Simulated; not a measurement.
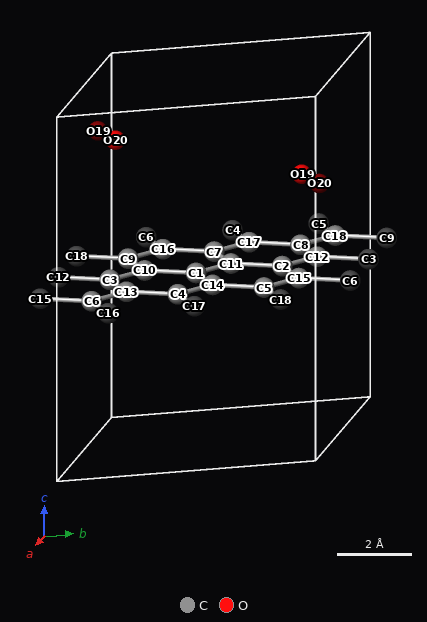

The input geometry (ball-and-stick view of the cell of the calculation, with the vacuum cut short, seen slightly off an axis; neighbours outside the cell are drawn fainter; atoms are numbered from 1 in the order of the input). Near neighbours in the crystal (not all of them lie inside the picture): C has 3 C at 1.42 Å; O has 1 O at 1.22 Å.

**C₉O: single-point calculation (part 1 of 2)**

System: C₉O (slab, 20 atoms in the cell).
Method: DFT PBE+D3(BJ), scalar-relativistic, plane waves, PAW, spin-polarised.

The structure derives from an entry of the Crystallography Open Database. It belongs to a series of runs on one base structure; here: the whole at its places in the relaxed adsorbed structure. Figures and captions count atoms from 1; the log counts them from 0 in places.

**Output**
```
Engine: dft, aarch64-unknown-linux-gnu
Pseudopotentials: kind: paw
Pseudopotential: C, paw, valence charge 4, recommended cutoff 420 eV (normal), C.paw
Pseudopotential: O, paw, valence charge 6, recommended cutoff 420 eV (normal), O.paw
Functional definition: PBE
  parameter kappa = 0.804
  parameter beta = 0.06672455060314922
  exchange = pbe_x(kappa = kappa, mu = beta*pi^2/3)
  correlation = pbe_c(beta = beta)
Crystal: 20 atoms, lattice volume = 859.520 Å³
Basis set: ecut = 420 eV, 16789 PW (Γ), exchange–correlation on 100×100×250 points (8 copies of the dense FFT grid, shifted against one another)
Bands: 63, of which v1, the nominal top of the filled ones, is band 42 counted from 1 (41 counted from 0)
Symmetry: 1 space group operations
k-points: 5 of 9 (time reversal used)
Non-local potential: C, projectors of the file, l = 0: 2, l = 1: 2, l = 2: 1
Non-local potential: O, projectors of the file, l = 0: 2, l = 1: 2, l = 2: 1
PAW form: soft (Blöchl's): semilocal exchange-correlation on the pseudo side does not see the compensation charge
PAW one-centre angular grid: C, 110 points (default); XC on 64 Gauss nodes
PAW one-centre angular grid: O, 110 points (default); XC on 64 Gauss nodes
Starting moments: Σ|m| = 1.2 μB on 2 of 20 sites
Initial wavefunctions: pseudopotential atomic-orbital guess
Functional: x = pbe(κ = 0.804, μ = 0.2195149727645171), c = pbe(β = 0.06672455060314922)
SCF iter   1: F=—  HF=-5658.727796 eV  |F-HF|=—  |Δ(HF+E_count)|=         —  Δρ=2.98e-2 (↑2.98e-2 ↓2.95e-2)  dr2=2.91e1  dr2_m=3.95e-1  M=1.556 μB ∫|m|=1.564 μB  β_m=1.00  ethr=3.10e-3  p=-0.000 e·Å  D=-1.85e-6 V/Å  ΔV_dip=0.00 eV  dr2_dipole=2.26e-1  V_vac-E_F(+/−)=7.08/7.08 eV  ⟨swp⟩=8.1  Hψ=3416  notcnv=0  defer=49
efield: sawtooth ramp at fractional position 0.0081 (placed from the atoms, in the widest stretch of the axis that holds none; the zero of the levels goes with the place), width 0.0400; the density the first Hamiltonian is built on has a dipole p = -0.000 e·Å; the dipole correction subtracts the counter field D = -1.85e-6 V/Å, which shifts the + side's vacuum level by +0.00 eV against the − side's; the planar-averaged density in the ramp window peaks in size at 7.4e-7 e/Å³
preconditioner: auto → Resta (q_TF=auto, 1.852 Å⁻¹)  ε∞=1.6  [insulator: Δε(μ)=0.536 eV  Ē_g=15.442 eV  σ=0.050 eV  W_gap=0.68  n_scr=94 (ndim 8)  ℏωp=11.5 eV  f_vac=0.712  D(μ)=16.43/eV (n_scr^D=94)  ε∞_Penn≈1.6  vacuum switching on, ρ_ref=1.7e-2 e/Å³]
spin=Collinear: Resta preconditioning applied to the charge; magnetization (m = ρ↑ − ρ↓) channel mixes plain (no charge-response kernel on spin).
SCF iter   2: F=—  HF=-5652.261538 eV  |F-HF|=—  |Δ(HF+E_count)|=    6.47e0  Δρ=2.04e-2 (↑2.04e-2 ↓2.00e-2)  dr2=1.15e1  dr2_m=4.08e-2  M=1.556 μB ∫|m|=1.585 μB  β_m=1.00  ethr=3.10e-3  p=0.346 e·Å  D=7.28e-2 V/Å  ΔV_dip=-1.32 eV  dr2_dipole=4.44e-1  V_vac-E_F(+/−)=6.39/7.71 eV  ⟨swp⟩=3.1  Hψ=1245  notcnv=0  defer=141  κ⁻¹=1.0e0(r=1)
SCF iter   3: F=—  HF=-5649.770615 eV  |F-HF|=—  |Δ(HF+E_count)|=    2.49e0  Δρ=1.32e-2 (↑1.24e-2 ↓1.32e-2)  dr2=4.33e0  dr2_m=1.72e-1  M=1.878 μB ∫|m|=2.021 μB  β_m=1.00  ethr=3.10e-3  p=-0.147 e·Å  D=-3.09e-2 V/Å  ΔV_dip=0.56 eV  dr2_dipole=2.76e-2  V_vac-E_F(+/−)=6.25/5.69 eV  ⟨swp⟩=2.2  Hψ=1211  notcnv=0  defer=154  κ⁻¹=2.0e-1(r=2)
SCF iter   4: F=—  HF=-5648.479516 eV  |F-HF|=—  |Δ(HF+E_count)|=    1.29e0  Δρ=3.93e-3 (↑3.04e-3 ↓3.93e-3)  dr2=3.22e-1  dr2_m=4.71e-3  M=1.897 μB ∫|m|=2.121 μB  β_m=1.00  ethr=3.10e-3  p=-0.260 e·Å  D=-5.48e-2 V/Å  ΔV_dip=0.99 eV  dr2_dipole=2.59e-2  V_vac-E_F(+/−)=5.22/4.22 eV  ⟨swp⟩=3.4  Hψ=1238  notcnv=0  defer=149  κ⁻¹=1.7e-3(r=3)
SCF iter   5: F=—  HF=-5648.434156 eV  |F-HF|=—  |Δ(HF+E_count)|=   4.54e-2  Δρ=1.38e-3 (↑1.27e-3 ↓1.38e-3)  dr2=3.29e-2  dr2_m=4.74e-4  M=1.846 μB ∫|m|=2.129 μB  β_m=1.00  ethr=3.83e-4  p=-0.139 e·Å  D=-2.93e-2 V/Å  ΔV_dip=0.53 eV  dr2_dipole=1.37e-3  V_vac-E_F(+/−)=4.82/4.29 eV  ⟨swp⟩=3.0  Hψ=1235  notcnv=0  defer=146  κ⁻¹=3.5e-4(r=4)
SCF iter   6: F=—  HF=-5648.459526 eV  |F-HF|=—  |Δ(HF+E_count)|=   2.54e-2  Δρ=1.03e-3 (↑8.02e-4 ↓1.03e-3)  dr2=1.28e-2  dr2_m=8.35e-4  M=1.800 μB ∫|m|=2.084 μB  β_m=1.20  ethr=3.92e-5  p=-0.113 e·Å  D=-2.37e-2 V/Å  ΔV_dip=0.43 eV  dr2_dipole=6.55e-4  V_vac-E_F(+/−)=4.70/4.27 eV  ⟨swp⟩=2.3  Hψ=910  notcnv=0  defer=146
Mixer restart at iter 6: flushing history
spin-set hold released at iteration 6 (site moments contracting): the magnetisation degrees of freedom join the quasi-Newton model from the next iteration; the mixer history was flushed
SCF iter   7: F=—  HF=-5648.476251 eV  |F-HF|=—  |Δ(HF+E_count)|=   1.67e-2  Δρ=7.50e-4 (↑5.65e-4 ↓7.50e-4)  dr2=8.01e-3  dr2_m=1.09e-3  M=1.823 μB ∫|m|=2.137 μB  β_m=1.20  ethr=1.52e-5  p=-0.130 e·Å  D=-2.74e-2 V/Å  ΔV_dip=0.50 eV  dr2_dipole=7.24e-4  V_vac-E_F(+/−)=4.75/4.25 eV  ⟨swp⟩=3.8  Hψ=970  notcnv=0  defer=128  κ⁻¹=1.0e0(r=1)
density mixer auto → broyden: no gap read (density of states about μ 0.37 of a free-electron gas's, 94 screened modes)
SCF iter   8: F=—  HF=-5648.478648 eV  |F-HF|=—  |Δ(HF+E_count)|=   2.40e-3  Δρ=4.54e-4 (↑4.47e-4 ↓4.54e-4)  dr2=3.12e-3  dr2_m=5.62e-5  M=1.815 μB ∫|m|=2.134 μB  β_m=1.20  ethr=9.53e-6  p=-0.119 e·Å  D=-2.50e-2 V/Å  ΔV_dip=0.45 eV  dr2_dipole=1.24e-4  V_vac-E_F(+/−)=4.70/4.25 eV  ⟨swp⟩=1.5  Hψ=607  notcnv=0  defer=128  κ⁻¹=1.1e-2(r=2)
SCF iter   9: F=—  HF=-5648.489323 eV  |F-HF|=—  |Δ(HF+E_count)|=   1.07e-2  Δρ=7.24e-4 (↑1.20e-4 ↓7.24e-4)  dr2=1.23e-2  dr2_m=8.68e-4  M=1.789 μB ∫|m|=2.136 μB  β_m=1.20  ethr=3.72e-6  p=-0.099 e·Å  D=-2.08e-2 V/Å  ΔV_dip=0.38 eV  dr2_dipole=1.66e-3  V_vac-E_F(+/−)=4.63/4.25 eV  ⟨swp⟩=2.6  Hψ=1077  notcnv=0  defer=125  κ⁻¹=3.6e-3(r=3)
SCF iter  10: F=—  HF=-5648.489077 eV  |F-HF|=—  |Δ(HF+E_count)|=   2.46e-4  Δρ=9.29e-5 (↑7.85e-5 ↓9.29e-5)  dr2=1.92e-4  dr2_m=3.88e-5  M=1.825 μB ∫|m|=2.194 μB  β_m=1.20  ethr=3.72e-6  p=-0.108 e·Å  D=-2.27e-2 V/Å  ΔV_dip=0.41 eV  dr2_dipole=2.10e-5  V_vac-E_F(+/−)=4.65/4.24 eV  ⟨swp⟩=2.4  Hψ=885  notcnv=0  defer=115  κ⁻¹=2.3e-4(r=4)
SCF iter  11: F=—  HF=-5648.489198 eV  |F-HF|=—  |Δ(HF+E_count)|=   1.20e-4  Δρ=7.76e-5 (↑7.76e-5 ↓6.79e-5)  dr2=5.09e-5  dr2_m=3.53e-5  M=1.840 μB ∫|m|=2.220 μB  β_m=1.20  ethr=2.29e-7  p=-0.107 e·Å  D=-2.25e-2 V/Å  ΔV_dip=0.41 eV  dr2_dipole=4.41e-6  V_vac-E_F(+/−)=4.65/4.24 eV  ⟨swp⟩=2.5  Hψ=915  notcnv=0  defer=115  κ⁻¹=4.4e-5(r=5)
SCF iter  12: F=—  HF=-5648.489064 eV  |F-HF|=—  |Δ(HF+E_count)|=   1.33e-4  Δρ=8.20e-5 (↑8.20e-5 ↓6.71e-5)  dr2=2.02e-5  dr2_m=4.12e-5  M=1.859 μB ∫|m|=2.255 μB  β_m=1.20  ethr=6.05e-8  p=-0.106 e·Å  D=-2.24e-2 V/Å  ΔV_dip=0.41 eV  dr2_dipole=1.59e-6  V_vac-E_F(+/−)=4.64/4.24 eV  ⟨swp⟩=2.0  Hψ=947  notcnv=0  defer=115  κ⁻¹=1.2e-3(r=5)
SCF iter  13: F=—  HF=-5648.489668 eV  |F-HF|=—  |Δ(HF+E_count)|=   6.03e-4  Δρ=1.01e-4 (↑8.13e-5 ↓1.01e-4)  dr2=9.36e-5  dr2_m=5.49e-5  M=1.942 μB ∫|m|=2.430 μB  β_m=1.20  ethr=2.41e-8  p=-0.107 e·Å  D=-2.26e-2 V/Å  ΔV_dip=0.41 eV  dr2_dipole=1.73e-5  V_vac-E_F(+/−)=4.65/4.24 eV  ⟨swp⟩=3.0  Hψ=1358  notcnv=0  defer=115
Mixer restart at iter 13: flushing history
SCF iter  14: F=—  HF=-5648.489797 eV  |F-HF|=—  |Δ(HF+E_count)|=   1.29e-4  Δρ=6.82e-5 (↑6.35e-5 ↓6.82e-5)  dr2=3.42e-5  dr2_m=2.71e-5  M=1.942 μB ∫|m|=2.449 μB  β_m=1.20  ethr=2.41e-8  p=-0.104 e·Å  D=-2.20e-2 V/Å  ΔV_dip=0.40 eV  dr2_dipole=2.23e-6  V_vac-E_F(+/−)=4.64/4.24 eV  ⟨swp⟩=3.5  Hψ=1278  notcnv=0  defer=115  κ⁻¹=1.0e0(r=1)
SCF iter  15: F=—  HF=-5648.489847 eV  |F-HF|=—  |Δ(HF+E_count)|=   5.00e-5  Δρ=5.41e-5 (↑5.41e-5 ↓4.44e-5)  dr2=7.14e-6  dr2_m=1.73e-5  M=1.947 μB ∫|m|=2.465 μB  β_m=1.20  ethr=2.41e-8  p=-0.105 e·Å  D=-2.21e-2 V/Å  ΔV_dip=0.40 eV  dr2_dipole=9.52e-7  V_vac-E_F(+/−)=4.64/4.24 eV  ⟨swp⟩=2.0  Hψ=939  notcnv=0  defer=115  κ⁻¹=2.3e-2(r=2)
SCF iter  16: F=—  HF=-5648.489923 eV  |F-HF|=—  |Δ(HF+E_count)|=   7.64e-5  Δρ=3.80e-5 (↑3.80e-5 ↓2.99e-5)  dr2=2.94e-6  dr2_m=8.46e-6  M=1.952 μB ∫|m|=2.489 μB  β_m=1.20  ethr=8.50e-9  p=-0.104 e·Å  D=-2.20e-2 V/Å  ΔV_dip=0.40 eV  dr2_dipole=3.06e-7  V_vac-E_F(+/−)=4.64/4.24 eV  ⟨swp⟩=3.6  Hψ=1233  notcnv=0  defer=115  κ⁻¹=7.2e-3(r=3)
SCF iter  17: F=—  HF=-5648.490010 eV  |F-HF|=—  |Δ(HF+E_count)|=   8.65e-5  Δρ=5.67e-6 (↑5.46e-6 ↓5.67e-6)  dr2=5.65e-7  dr2_m=7.87e-8  M=1.962 μB ∫|m|=2.531 μB  β_m=1.20  ethr=3.50e-9  p=-0.103 e·Å  D=-2.18e-2 V/Å  ΔV_dip=0.39 eV  dr2_dipole=6.42e-8  V_vac-E_F(+/−)=4.64/4.24 eV  ⟨swp⟩=3.0  Hψ=1367  notcnv=0  defer=115  κ⁻¹=1.4e-3(r=4)
SCF iter  18: F=—  HF=-5648.490017 eV  |F-HF|=—  |Δ(HF+E_count)|=   7.22e-6  Δρ=4.88e-6 (↑4.88e-6 ↓4.10e-6)  dr2=3.23e-7  dr2_m=9.77e-8  M=1.962 μB ∫|m|=2.532 μB  β_m=1.20  ethr=6.73e-10  p=-0.104 e·Å  D=-2.18e-2 V/Å  ΔV_dip=0.40 eV  dr2_dipole=2.09e-8  V_vac-E_F(+/−)=4.64/4.24 eV  ⟨swp⟩=2.0  Hψ=948  notcnv=0  defer=115  κ⁻¹=6.0e-4(r=5)
SCF iter  19: F=—  HF=-5648.490022 eV  |F-HF|=—  |Δ(HF+E_count)|=   4.99e-6  Δρ=2.16e-6 (↑2.16e-6 ↓1.62e-6)  dr2=3.86e-8  dr2_m=8.73e-9  M=1.962 μB ∫|m|=2.536 μB  β_m=1.20  ethr=1.19e-10  p=-0.103 e·Å  D=-2.18e-2 V/Å  ΔV_dip=0.40 eV  dr2_dipole=4.12e-10  V_vac-E_F(+/−)=4.64/4.24 eV  ⟨swp⟩=38.0  Hψ=6747  notcnv=0  κ⁻¹=1.3e-4(r=6)
SCF iter  20: F=—  HF=-5648.490024 eV  |F-HF|=—  |Δ(HF+E_count)|=   2.01e-6  Δρ=8.18e-7 (↑7.69e-7 ↓8.18e-7)  dr2=1.13e-8  dr2_m=8.42e-10  M=1.963 μB ∫|m|=2.537 μB  β_m=1.20  ethr=4.59e-11  p=-0.103 e·Å  D=-2.18e-2 V/Å  ΔV_dip=0.40 eV  dr2_dipole=4.77e-10  V_vac-E_F(+/−)=4.64/4.24 eV  ⟨swp⟩=5.0  Hψ=2305  notcnv=0  κ⁻¹=2.4e-5(r=7)
SCF iter  21: F=-5648.490024 eV  HF=-5648.490024 eV  |F-HF|=4.37e-8  |Δ(HF+E_count)|=   3.26e-7  Δρ=3.91e-7 (↑3.24e-7 ↓3.91e-7)  dr2=2.28e-9  dr2_m=2.78e-10  M=1.963 μB ∫|m|=2.538 μB  ethr=1.35e-11  p=-0.103 e·Å  D=-2.18e-2 V/Å  ΔV_dip=0.40 eV  dr2_dipole=1.09e-10  V_vac-E_F(+/−)=4.64/4.24 eV  ⟨swp⟩=4.2  Hψ=1959  notcnv=0
SCF 1 converged in 21 iterations: F = -5648.490024 eV  dr2 = 2.28e-9
  greatest PAW one-centre occupation: 0.885 electrons in one spin orbital (limit 2), on the O atom at site 19 (counted from 0), in its partial waves of l = 0
```

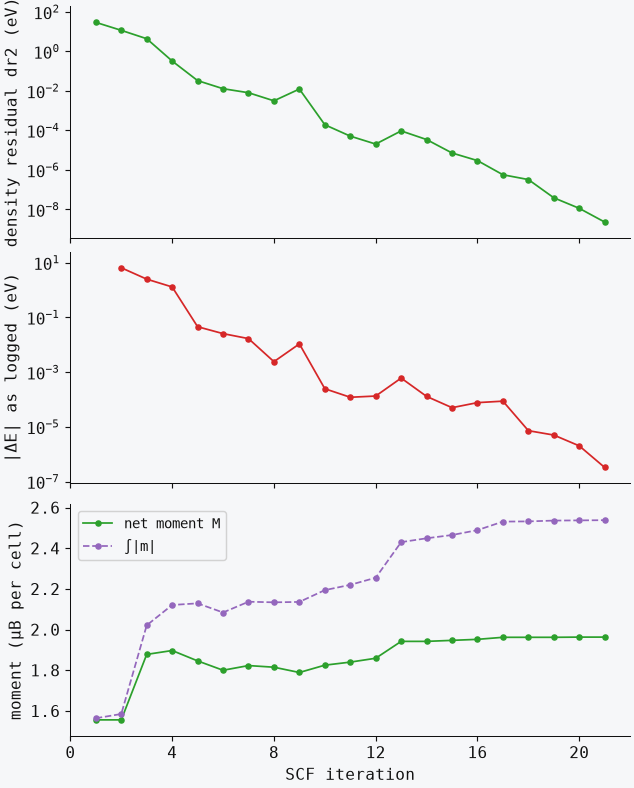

Convergence of the self-consistent field: density residual dr2, size of the energy change and magnetic moment against the SCF iteration. The residual falls unevenly and jumps up by a factor of two or more 2 times on the way down. The net moment goes from 1.6 to 2.0 μB per cell.

```
at 1 of the mixer's solves, the last at iteration 12, it left a direction of its history that read negative out of its fit and stepped the other way along it
this state was not tested for a lower state beside it, because the mixer in use, unlike msr1, does not test its closes by its own steps (another_mixer; see scf.mixing.algorithm and scf.lower_state_search)
SCF converged after 21 iterations
Magnetization: 1.9629 μB (42.9814 up, 41.0186 down)
Absolute magnetization: 2.5388 μB (∫|ρ↑−ρ↓|, with the PAW one-centre terms)
Spin contamination: 0.1655 ħ² per cell (⟨S²⟩ above its minimum at these occupations)
Per-site moments (μB) at R_I (Å): [(-0.01525036731862677, 0.5866273270625764), (-0.013740626766008108, 0.5867744914281323), (-0.01481856232592458, 0.5868736907876587), (-0.013265076731147036, 0.586714373174385), (-0.014291152317458778, 0.5870326744932338), (-0.014952870745180761, 0.5866455533481612), (-0.01464992907446335, 0.586976013141358), (-0.015032905816673563, 0.5866870243239977), (-0.01187149400099804, 0.586818856866505), (0.014095620998074248, 0.5866273270625764), (0.015840464436123095, 0.5869906329294359), (0.015176566031393963, 0.5867744914281323), (0.015632867779039928, 0.5869586587478236), (0.015202923849307408, 0.586714373174385), (0.015767339733762428, 0.5866455533481612), (0.015276269396091417, 0.586818856866505), (0.014266741633079578, 0.5866870243239977), (0.015496619811905511, 0.586950071901996), (0.5440871362578105, 0.5050134011651252), (0.5445060570563423, 0.5050134011651252)]
Free energy (F): -5648.490024 eV
Harris-Foulkes:  -5648.490024 eV  (|F-HF|=4.37e-8)
Internal energy: -5648.486056 eV  (E = F + TS)
E sigma→0 (E₀):  -5648.488040 eV
Entropy (-TS):   -0.003969 eV (-0.198 meV/atom)
Fermi energy:    -2.124696 eV
Dipole field:    D = -0.021782 V/Å  (p = -0.103467 e·Å, saw-weighted, corrected)
Work function:   Φ+ = 4.6362 eV   Φ− = 4.2410 eV
Levels:          The Fermi level and band energies are counted from a zero that moves with the ramp; work functions are not
--- Per-component energies (eV) ---
  E_band       = -972.822145
  E_kinetic    = 1976.449720
  E_local      = -30247.517928  (includes V_loc(G=0)·N_el)
  E_nonlocal   = 589.241509
  E_hartree    = 14077.324891
  E_xc         = -1006.571653
  E_vxc        = -1251.059433  (∫ρ·V_xc dr)
  E_paw        = -2103.027901  (= ΣΔE_a)
  E_vpaw       = -192.521770  (= ΣTr[D̂ρ^β])
  E_aug_tail   = 0.004839  (compensation charges beyond the density's cutoff)
  E_efield     = 0.001127  (sawtooth field / dipole correction)
  E_vefield    = -2.071407  (∫n·V_field dr)
  E_ewald      = 11067.318675
  E_disp       = -1.709334  (pairwise vdW)
  E_smearing   = -0.003969  (= −TS)
  E_closure    = 0.000000  (closes the sum)
  Σ components = -5648.490024   (vs F -5648.490024, Δ=0.00e0)
```

Time and hardware: the PBE+D3(BJ) single point behind this (20 atoms in its input) needed 96 s on 2 threads of Arm Neoverse V1, with a peak memory of 1.2 GiB. The command was `dft run input.yaml --threads 2 --pin off --max-ram 5120MiB --backend cpu --events-out ev --progress --plain --runs-dir out`. The host was shared with other jobs. The program was a development build.
